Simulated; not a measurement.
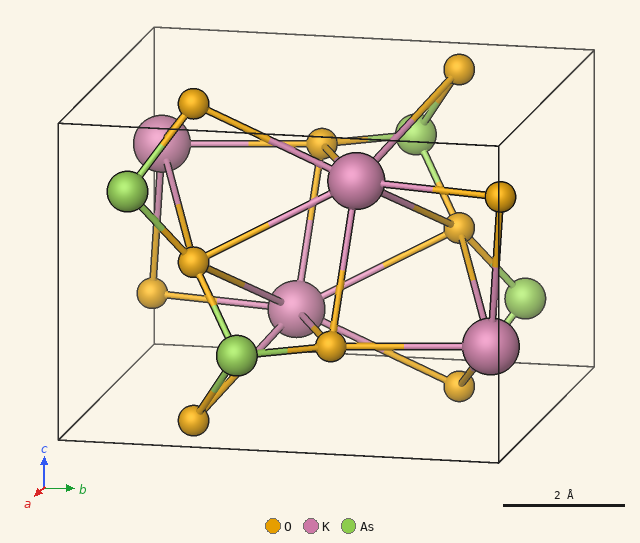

Structure drawing (ball-and-stick), viewed slightly off an axis. The box is the conventional unit cell; atoms on or close to its faces, edges and corners are drawn wherever they repeat. Cell: a = 7.18 Å, b = 7.51 Å, c = 5.41 Å, α = 90.00°, β = 90.00°, γ = 90.00°.

Where the cell comes from: a structure as deposited in the Crystallography Open Database, scaled to 101.2 % of the listed volume. No relaxation was applied. It went into a calculation with the program.

**State composition, symmetry and coordination.**

The solid is KAsO2. The symmetry is that of Pbcm (No. 57), on a primitive orthorhombic lattice. With Z = 4, the cell contains 4 K, 4 As, 8 O. K bonds to eight O at about 2.7 to 3.2 Å. Each As atom has three O in a trigonal pyramidal arrangement at about 1.7 to 1.9 Å around it. O takes two kinds of site: 4d with four K and one As (about 2.7 to 2.8 Å to K, 1.7 Å to As); 4c with four K and two As (about 3.0 to 3.2 Å to K, 1.9 Å to As). The contacts within bonding distance build KAsO2 layers parallel to (100).

Electronic-structure method: DFT, PAW plane waves, PBE. Parameters: plane-wave cutoff 420 eV, a 4×4×5 grid in reciprocal space, Fermi-Dirac smearing of 0.1 eV, no spin polarisation.

**Is the electronic structure metallic or gapped?**

An insulator at this level, with a gap of 3.91 eV on the k-mesh.

**Give the Bader charge of each element.**

K +0.85 e; As +1.61 e; O -1.25 to -1.20 e.

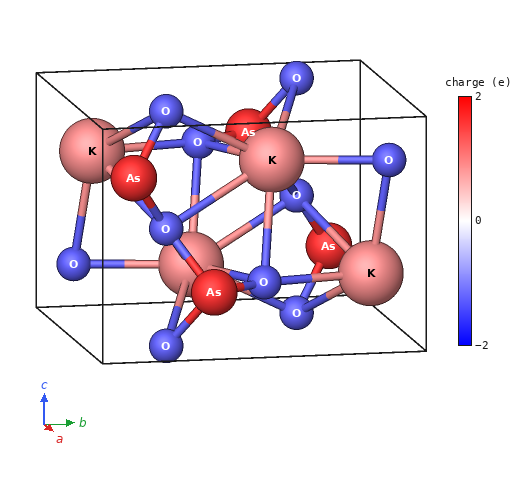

The atoms coloured by those charges. The run's cell of 16 atoms is drawn.

**Does this geometry sit at a stationary point of the energy?**

No. The largest force is 0.57 eV/Å, on As. The pressure is 2.4 GPa, so the cell would expand.

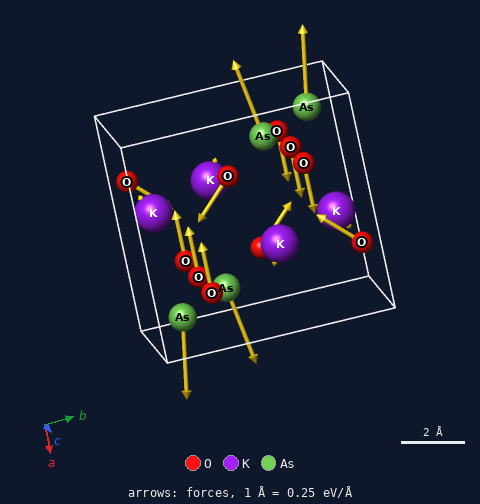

The forces as arrows. The run's cell of 16 atoms is drawn.

The run behind this (16 atoms in its input) took 2.9 min on one thread (processor not recorded). The program was a development build.
